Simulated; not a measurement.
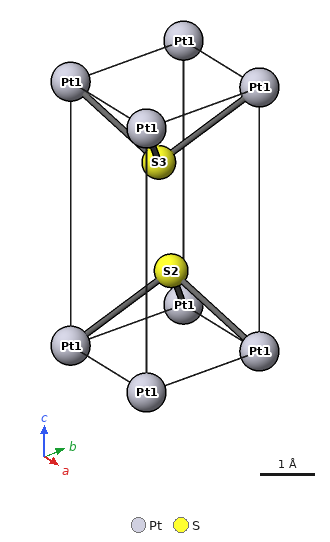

The structure as given in the input (ball-and-stick view of the cell of the calculation, seen slightly off an axis; atoms are numbered from 1 in the order of the input). Near neighbours in the crystal (not all of them lie inside the picture): Pt has 6 S at 2.39 Å; S has 3 Pt at 2.39 Å.

**Run report: PtS2, band-structure calculation (part 1 of 2)**

PtS2 (3 atoms in the cell), computed with DFT, r2SCANh, plane waves, PAW, no spin polarisation.

The structure derives from an entry of the Crystallography Open Database. The geometry comes from this level: r2scan-rvv10. Figures and captions count atoms from 1; the log counts them from 0 in places.

## What the program printed
```
Warning: output.stress: scf.convergence.dr2_threshold = 1e-7 eV (the SCF's general default) is looser than the 3e-10 eV advised for a printed stress (1e-10 eV for each atom of the cell: 3). What an SCF threshold leaves in a stress goes as its square root, and in the free energy as the threshold itself, and one threshold admits the most on a small cell: of the crystals measured, under no hybrid functional and no lock of the moments, on runs that ended without the residual-converged pass, on stresses that held no estimate of that error, the worst erred by over 100 MPa in a component at 1e-7 eV an atom and by under 5 at 1e-10. Set scf.convergence.dr2_threshold to 3e-10 eV or tighter. The threshold is an SCF's pass mark: one that does not reach it within its budget of iterations ends unconverged, or closes short of it on a stop that the run arms, and scf.convergence.dr2_threshold's page says what that costs each kind of run
Warning: output.stress: scf.exx.energy_threshold = 1e-6 eV is looser than the 3e-8 eV advised for a stress under a hybrid functional (1e-8 eV for each atom of the cell: 3). Every SCF of the exchange loop can meet its threshold on dr2 while the loop round them stops early: no threshold on dr2 bounds what that leaves in the stress. Set scf.exx.energy_threshold to 3e-8 eV or tighter. The threshold is the loop's pass mark: a loop that does not reach it within its budget of cycles ends unconverged, and scf.exx.energy_threshold's page has the law
scf.n_extra_bands = 4 over 15 filled bands (N_el = 30.0): the run solves 19 bands
Engine: dft, aarch64-unknown-linux-gnu
Pseudopotentials: kind: paw
Pseudopotential: Pt, paw, valence charge 18, recommended cutoff 500 eV (meta_gga), Pt.paw
Pseudopotential: S, paw, valence charge 6, recommended cutoff 500 eV (meta_gga), S.paw
Functional definition: r2SCANh
  parameter a = 0.1
  parameter k0 = 0.174
  parameter k1 = 0.065
  parameter a1 = 4.9479
  exchange = (1 - a)*r2scan_x(k0 = k0, k1 = k1, a1 = a1) + a*exact_x
  correlation = r2scan_c
davidson cushion auto → on  (no smearing: the cushion is to keep the highest requested band from converging to the state above it; pin scf.eigensolver.cushion to override)
Crystal: 3 atoms, lattice volume = 55.994 Å³
Basis set: ecut = 500 eV, 1459 PW (Γ), exchange–correlation on 108×108×160 points (64 copies of the dense FFT grid, shifted against one another)
Bands: 19, of which v1, the nominal top of the filled ones, is band 15 counted from 1 (14 counted from 0)
Symmetry: 12 space group operations
Space group: P-3m1 (ITA 164), of the structure as read, at distance tolerance 3.8e-5 Å
k-points: 24 of 144
Non-local potential: Pt, projectors of the file, l = 0: 3, l = 1: 2, l = 2: 2, l = 3: 1
Non-local potential: S, projectors of the file, l = 0: 2, l = 1: 2, l = 2: 2
PAW form: soft (Blöchl's): semilocal exchange-correlation on the pseudo side does not see the compensation charge
PAW frozen core: Pt, regenerated for the run's functional, and the local potential with it (the file was generated under x = pbe(κ = 0.804, μ = 0.2195149727645171), c = pbe(β = 0.06672455060314922))
PAW frozen core: S, regenerated for the run's functional, and the local potential with it (the file was generated under x = pbe(κ = 0.804, μ = 0.2195149727645171), c = pbe(β = 0.06672455060314922))
PAW one-centre angular grid: Pt, 590 points (default); XC on 160 Gauss nodes
PAW one-centre angular grid: S, 302 points (default); XC on 160 Gauss nodes
Initial density: superposition of atomic densities (neutral atoms: chi_scale 0, normalization atom), corrected by the library's trained network
Initial wavefunctions: pseudopotential atomic-orbital guess
Functional: x = r2scan, c = r2scan; τ floored in thin density (d = 2e-4 eV/Å³), warm-up for x = 0.9 r2scan + 0.1 exact, c = r2scan; τ floored in thin density (d = 2e-4 eV/Å³)
SCF iter   1: F=—  HF=-14349.710043 eV  |F-HF|=—  |Δ(HF+E_count)|=         —  Δρ=8.11e-3  dr2=2.96e-2  dr2_τ=8.37e-2  ethr=1.77e-3  ⟨swp⟩=8.5  Hψ=2074  notcnv=0
preconditioner: auto → none  [insulator: Δε(μ)=0.903 eV  Ē_g=10.166 eV  n_scr=22 (ndim 8)  ℏωp=23.3 eV  f_vac=0.018]
SCF iter   2: F=—  HF=-14349.754074 eV  |F-HF|=—  |Δ(HF+E_count)|=   4.40e-2  Δρ=8.09e-3  dr2=4.54e-2  dr2_τ=5.91e-3  ethr=9.87e-5  ⟨swp⟩=4.0  Hψ=1370  notcnv=0  defer=1
iter 3 solved again at ethr=6.84e-6 eV; its pass at ethr=9.87e-5 eV (dr2=2.05e-3 eV) is discarded
SCF iter   3: F=—  HF=-14349.746667 eV  |F-HF|=—  |Δ(HF+E_count)|=   7.41e-3  Δρ=3.15e-3  dr2=2.07e-3  dr2_τ=2.26e-4  ethr=6.84e-6  ⟨swp⟩=2.2  Hψ=2184  notcnv=0
SCF iter   4: F=—  HF=-14349.747301 eV  |F-HF|=—  |Δ(HF+E_count)|=   6.34e-4  Δρ=4.35e-4  dr2=1.03e-4  dr2_τ=1.10e-5  ethr=6.84e-6  ⟨swp⟩=3.0  Hψ=1046  notcnv=0
SCF iter   5: F=-14349.747285 eV  HF=-14349.747287 eV  |F-HF|=2.12e-6  |Δ(HF+E_count)|=   1.45e-5  Δρ=1.05e-4  dr2=5.12e-6  dr2_τ=5.06e-7  ethr=3.43e-7  ⟨swp⟩=3.2  Hψ=1257  notcnv=0  defer=1
SCF 1 stopped early in 5 iterations: F = -14349.747285 eV  dr2 = 5.12e-6
  greatest PAW one-centre occupation: 1.000 electrons in one spin orbital (limit 2), on the Pt atom at site 0 (counted from 0), in its partial waves of l = 0
Initial density: handed on by an earlier stage of this run
Initial wavefunctions: those handed on with the density
Functional: x = 0.9 r2scan + 0.1 exact, c = r2scan; τ floored in thin density (d = 2e-4 eV/Å³)
Frozen-core exchange: fock
SCF iter   1: F=—  HF=-14348.116074 eV  |F-HF|=—  |Δ(HF+E_count)|=         —  Δρ=2.50e-3  dr2=1.30e-3  dr2_τ=3.05e-4  ethr=1.71e-7  ⟨swp⟩=7.3  Hψ=2410  notcnv=0
preconditioner: auto → none  [insulator: Δε(μ)=1.426 eV  Ē_g=11.008 eV  n_scr=22 (ndim 8)  ℏωp=23.3 eV  f_vac=0.018]
SCF iter   2: F=—  HF=-14348.115766 eV  |F-HF|=—  |Δ(HF+E_count)|=   3.08e-4  Δρ=6.86e-4  dr2=2.14e-4  dr2_τ=2.11e-5  ethr=1.71e-7  ⟨swp⟩=3.9  Hψ=1547  notcnv=0
SCF iter   3: F=—  HF=-14348.117066 eV  |F-HF|=—  |Δ(HF+E_count)|=   1.30e-3  Δρ=5.07e-4  dr2=5.14e-5  dr2_τ=4.91e-6  ethr=1.71e-7  ⟨swp⟩=4.0  Hψ=1485  notcnv=0
SCF iter   4: F=—  HF=-14348.117061 eV  |F-HF|=—  |Δ(HF+E_count)|=   4.09e-6  Δρ=1.04e-4  dr2=3.86e-6  dr2_τ=1.92e-7  ethr=1.64e-7  ⟨swp⟩=2.0  Hψ=1008  notcnv=0
SCF iter   5: F=—  HF=-14348.117079 eV  |F-HF|=—  |Δ(HF+E_count)|=   1.71e-5  Δρ=5.09e-5  dr2=8.49e-7  dr2_τ=5.78e-8  ethr=6.50e-9  ⟨swp⟩=3.4  Hψ=1323  notcnv=0  defer=1
SCF iter   6: F=-14348.117078 eV  HF=-14348.117078 eV  |F-HF|=1.85e-9  |Δ(HF+E_count)|=   1.32e-7  Δρ=3.66e-6  dr2=7.16e-8  dr2_τ=7.21e-10  ethr=2.61e-9  ⟨swp⟩=2.7  Hψ=1027  notcnv=0
SCF 2 converged in 6 iterations: F = -14348.117078 eV  dr2 = 7.16e-8
  Residual-converged pass: ⟨swp⟩=3.3  Hψ=1280  notcnv=0  max |occ|·‖R‖ = 6.3e-6 eV (tolerance 6.7e-6 eV)  dr2=7.25e-8  dr2_τ=9.32e-10  dr2_onsite=1.07e-9  max |Δocc| = 0.0e0
  greatest PAW one-centre occupation: 1.001 electrons in one spin orbital (limit 2), on the Pt atom at site 0 (counted from 0), in its partial waves of l = 0
hybrid outer 1: dexx = +1.295e-3 eV, tail = 6.97e-7 eV
Frozen-core exchange: fock
SCF iter   1: F=—  HF=-14348.117083 eV  |F-HF|=—  |Δ(HF+E_count)|=         —  Δρ=1.08e-5  dr2=1.59e-8  dr2_τ=9.38e-9  ethr=1.16e-8  ⟨swp⟩=3.1  Hψ=1150  notcnv=0
preconditioner: auto → none  [insulator: Δε(μ)=1.439 eV  Ē_g=11.014 eV  n_scr=22 (ndim 8)  ℏωp=23.3 eV  f_vac=0.018]
SCF iter   2: F=—  HF=-14348.117083 eV  |F-HF|=—  |Δ(HF+E_count)|=   3.21e-9  Δρ=2.91e-6  dr2=2.45e-9  dr2_τ=7.95e-10  ethr=4.04e-11  ⟨swp⟩=3.6  Hψ=1370  notcnv=0  defer=3
SCF iter   3: F=-14348.117083 eV  HF=-14348.117083 eV  |F-HF|=3.07e-10  |Δ(HF+E_count)|=   6.76e-9  Δρ=1.43e-6  dr2=5.93e-10  dr2_τ=7.70e-11  ethr=6.30e-12  ⟨swp⟩=3.5  Hψ=1245  notcnv=0  defer=6
SCF 3 converged in 3 iterations: F = -14348.117083 eV  dr2 = 5.93e-10
  Residual-converged pass: ⟨swp⟩=3.0  Hψ=1190  notcnv=0  max |occ|·‖R‖ = 5.1e-7 eV (tolerance 5.4e-7 eV)  dr2=6.01e-10  dr2_τ=7.83e-11  dr2_onsite=2.06e-11  max |Δocc| = 0.0e0
```

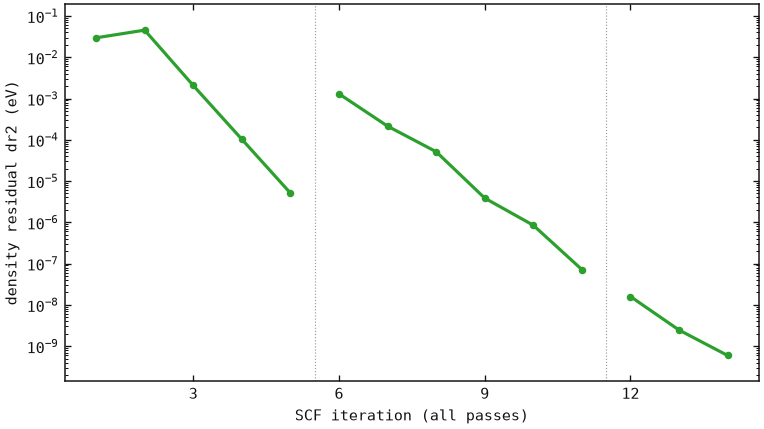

Convergence of the self-consistent field: density residual dr2 against the SCF iteration. The run starts with a semilocal functional; after that each stretch between dotted lines is one SCF of the hybrid functional between two exact rebuilds of the exchange operator by the outer loop. Early passes are stopped at a loose threshold. The passes take 5, 6 and 3 iterations.

```
hybrid outer 2: dexx = +9.536e-9 eV, tail = 1.48e-9 eV, Δε = 1.66e-4 eV (about 7.25e-6 eV left of the loop's levels), ΔF = 2.95e-4 eV/Å (tail 1.05e-4)
NSCF: frozen V_eff on 9 k-points
hybrid SCF converged: 2 outer / 9 inner (+5 warm-up), last move |dexx| = 9.54e-9 eV, tail = 1.48e-9 eV
Stability not checked: this state was not tested for a lower state beside it, because the functional holds exact exchange (a hybrid, or Hartree-Fock), whose exchange loop this test does not read (fock_operator; see scf.lower_state_search)
Free energy (F): -14348.117083 eV
Frozen-core exchange: fock
Harris-Foulkes:  -14348.117083 eV  (|F-HF|=3.07e-10)
Internal energy: -14348.117083 eV  (E = F + TS)
E sigma→0 (E₀):  -14348.117083 eV
Fermi energy:    10.113520 eV
--- Per-component energies (eV) ---
  E_band       = -375.674928
  E_kinetic    = 849.153072
  E_local      = -3111.797243  (includes V_loc(G=0)·N_el)
  E_nonlocal   = 256.737582
  E_hartree    = 1228.497625
  E_xc         = -394.284352
  E_vxc        = -476.572929  (∫ρ·V_xc dr)
  E_exx        = -39.423878  (= α·E_x^exact, valence–valence)
  E_paw        = -10695.587303  (= ΣΔE_a)
  E_vpaw       = -297.881150  (= ΣTr[D̂ρ^β])
  E_aug_tail   = 0.000157  (compensation charges beyond the density's cutoff)
  E_vtau       = 26.537223  (kinetic-family band-sum trace: ∫τ·v_τ [+ j·A + Jᵃ·Aᵃ] dr)
  E_ewald      = -2440.132626
  E_core_change = -1.280117  (= ΣΔE_core)
  E_smearing   = -0.000000  (= −TS)
  E_closure    = 0.000000  (closes the sum)
  Σ components = -14348.117083   (vs F -14348.117083, Δ=-1.82e-12)
--- Forces (eV/Å), atoms counted from 1 ---
  atom   1  Pt     0.00000000     0.00000000     0.00000000
  atom   2  S      0.00000000    -0.00000000    -0.20328690
  atom   3  S     -0.00000000     0.00000000     0.20328690
  max |Σ_I F_I| component: 2.31e-18 eV/Å
--- Stress (GPa, compression-positive) ---
       -0.470556       0.000000       0.000000
       -0.000000      -0.470556      -0.000000
        0.000000      -0.000000       0.505686
  P = ⅓ Tr σ = -0.1451 GPa (-1.451 kbar)
--- Band table (eV; the first three rows and the last of 24) ---
  k-point 0: bands = ["-93.0081", "-46.1487", "-46.1487", "-46.0494", "-6.2662", "-3.2406", "2.6709", "3.0826", "3.0826", "5.8142", "5.8142", "7.7358", "8.9783", "8.9783", "10.1135", "12.8899", "12.8899", "15.8050", "16.7057"]
  k-point 1: bands = ["-93.0081", "-46.1487", "-46.1487", "-46.0493", "-6.0995", "-3.6409", "3.0962", "3.0962", "3.2954", "5.8021", "5.8021", "7.6246", "8.8528", "8.8528", "9.4072", "13.1707", "13.1707", "16.1355", "17.5748"]
  k-point 2: bands = ["-93.0081", "-46.1487", "-46.1487", "-46.0493", "-5.8817", "-4.0631", "3.1099", "3.1099", "4.0251", "5.7904", "5.7904", "7.3401", "8.7357", "8.7357", "8.8163", "13.4638", "13.4638", "16.6555", "18.3517"]
  k-point 23: bands = ["-93.0077", "-46.1642", "-46.1642", "-46.0446", "-4.0004", "-4.0004", "3.3568", "3.3568", "3.5347", "5.4831", "5.4831", "6.1956", "6.2021", "7.8558", "7.8558", "12.9238", "12.9238", "18.2634", "19.1218"]
```

## File bands.tsv
```
# k_distance	band_0	band_1	band_2	band_3	band_4	band_5	band_6	band_7	band_8	band_9	band_10	band_11	band_12	band_13	band_14	band_15	band_16	band_17	band_18
# fermi_ev = 10.113520
# lock_threshold_ev = 1e-6
# [0, 0, 0] at k_distance = 0.000000
# [0.5, 0, 0] at k_distance = 1.021104
# [0.3333333333, 0.3333333333, 0] at k_distance = 1.610639
# [0, 0, 0.5] at k_distance = 2.939655
# [0.5, 0, 0.5] at k_distance = 3.960759
# [0.3333333333, 0.3333333333, 0.5] at k_distance = 4.550294
# [0, 0.169271, 0.1875] at k_distance = 5.525304
# [0, 0.28125, 0.299479] at k_distance = 5.792062
# [0, 0.25, 0.3333333333] at k_distance = 5.868200
# levels_relative_to = fermi_ev
# free_energy_ev = -14348.117083
# largest_residual_norms_ev = 3.517e-4 1.558e-4 1.649e-4 1.560e-4 5.168e-4 5.177e-4 5.025e-4 6.115e-4 4.755e-4 6.579e-4 6.576e-4 2.938e-4 3.386e-4 2.471e-4 5.299e-4 4.887e-4 5.464e-4 1.313e-3 1.156e-3
0.000000	-103.121669	-56.262203	-56.262203	-56.162897	-16.379686	-13.354148	-7.442669	-7.030922	-7.030922	-4.299285	-4.299285	-2.377734	-1.135227	-1.135227	0.000000	2.776427	2.776427	5.691478	6.592196
1.021104	-103.121259	-56.284688	-56.267347	-56.158625	-14.390418	-14.139959	-7.810162	-6.310656	-5.646450	-4.490520	-3.633998	-3.466642	-3.408487	-3.365299	-2.703435	2.232368	3.306512	6.375351	7.480885
1.610639	-103.121207	-56.277762	-56.277762	-56.158145	-14.126972	-14.126972	-7.007582	-6.554013	-6.554013	-4.900698	-4.900698	-3.982925	-2.914203	-1.666911	-1.666911	1.458229	1.458229	6.122308	9.328924
```

Cost: the r2SCANh single point behind this (3 atoms in its input) took 92 s of wall time on 2 threads of Arm Neoverse V1. The command was `dft run input.yaml --threads 2 --pin off --max-ram 2211MiB --backend cpu --events-out ev --progress --plain --runs-dir out`. The host was shared, and the program was a development build.
